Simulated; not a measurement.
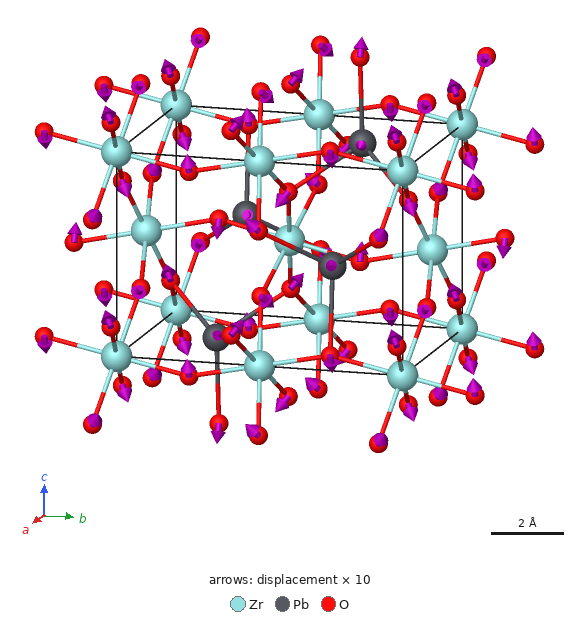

This is a relaxation of a crystal of ZrPbO$_{3}$ (set up in Pnma). The starting structure is drawn; purple arrows show the displacements, magnified 10 times.

The picture is a ball-and-stick view of the cell of the calculation, seen slightly off an axis.

Case: the database's cell, atoms relaxed.

Method: DFT PBEsol, scalar-relativistic, plane waves, PAW. (plane-wave cutoff 420 eV; k-point mesh 4 × 4 × 4; occupations gaussian; smearing width 0.02 eV; no spin polarisation; atoms relaxed in a fixed cell; force threshold 0.01 eV/Å; at most 40 steps)

**Which element moves most?**

Oxygen: up to 0.061 Å, against 0.032 Å for lead.

**What happened in the run?**

The largest moves, 0.061 Å, are those of O atoms. By element the largest moves are O 0.061 Å, Pb 0.032 Å. Zr stays in place. The cell doesn't change. Among the contacts that change: O–Pb 2.542 → 2.601 Å, O–Pb 2.547 → 2.584 Å, O–Zr 2.141 → 2.128 Å. Bond angles that change, for instance: Zr–O–Zr 155.1° → 158.0°. The space group stays Pnma (No. 62). Over 2 accepted moves (3 points after the start) the energy falls by 3.2 meV per atom. Largest force component: 0.2 eV/Å at the start, 0.0069 eV/Å at the end. The line search rejected the trial step at point 2 of the run, counted from 0. The run took 120 s on 4 threads of AMD EPYC (Zen 3), with other jobs on the host, peak memory 1.4 GiB.
